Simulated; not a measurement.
Consider Ta₄HRu₄O (slab).

Input

```
crystal:
  lattice:
    - [3.1398067966, 0.0, 0.0]
    - [0.0, 4.440357355, 0.0]
    - [0.0, 0.0, 26.5405360325]
  atoms:
    - { symbol: Ta, position: [0.5, 0.0, 0.3202648202] }
    - { symbol: Ru, position: [0.0, 0.5, 0.3202648202] }
    - { symbol: Ta, position: [0.5, 0.5, 0.4039171879] }
    - { symbol: Ru, position: [0.0, 0.0, 0.4039171879] }
    - { symbol: Ta, position: [0.5, 0.0, 0.4892140846] }
    - { symbol: Ru, position: [0.0, 0.5, 0.4882942567] }
    - { symbol: Ta, position: [0.5, 0.5, 0.5729887772] }
    - { symbol: Ru, position: [0.0, 0.0, 0.5651555087] }
    - { symbol: O, position: [0.5, 0.5, 0.6619093625] }
    - { symbol: H, position: [0.5566082993, 0.5807011043, 0.695066191] }
basis:
  ecutwfc: 420
kpoints:
  mp_grid: { grid: [9, 7, 1] }
hamiltonian:
  xc: pbesol
scf:
  occupations: { method: gaussian, width: 0.1 }
output:
  forces: true
  eigenvalues: true
  write_density: true
  write_potential: true
  elf: true
  volumetric_format: npy
relax:
  adjacent_minimum: "off"
  f_tol: 0.03
  max_steps: 70
  constraints: [{ sites: [0, 1, 2, 3] }]
efield:
  axis: 3
  dipole_correction: true
  ramp_width: 0.04
```

Command:

```sh
dft run input.yaml --threads 4 --pin off --max-ram 10240MiB --backend cpu --events-out ev --progress --plain --runs-dir out
```

The fields are those of the run's last geometry, not of the input's.

Relaxed with some atoms or directions held in place (force components of up to 1.7 eV/Å remain); computed without spin polarisation.

These are results of an electronic-structure code, DFT PBEsol, scalar-relativistic, plane waves, PAW, not measurements.

Q: What will maps of the valence pseudo-density and electron localisation function show?

A: O–H (0.98 Å): the density is about 3.7 e/Å³ at the midpoint; the ELF climbs to about 1 towards the hydrogen, as it does in any bond to H; a covalent bond by its length.
Ta–O (1.90 Å): ρ is about 1.1 e/Å³ halfway; the ELF peaks at about 0.85 in the valence shell of O, 0.5 Å from its nucleus, and drops to about 0.30 between the two atoms (no shared electron pair shows on this line).
Ta–Ru (2.69 Å): ρ is about 0.4 e/Å³ halfway; the ELF is about 0.30 at the midpoint.

Q: Does the calculation give a band gap?

A: It is gapless in this calculation (a metal or semimetal).

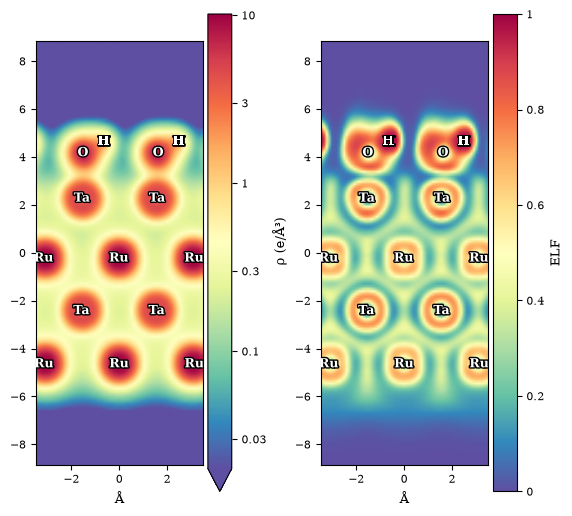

Computed valence pseudo-density and electron localisation function on the (010) plane of the calculation cell, a cut from vacuum to vacuum, in this order. 

The density is the valence pseudo-density of a PAW calculation; it isn't the true density close to the nuclei.

The PBEsol relaxation behind this (10 atoms in its input) took 4.3 min on 4 threads of Intel Xeon Platinum 8259CL (Skylake/Cascade Lake), with a peak memory of 1.4 GiB. The host was shared, and the program was a development build.
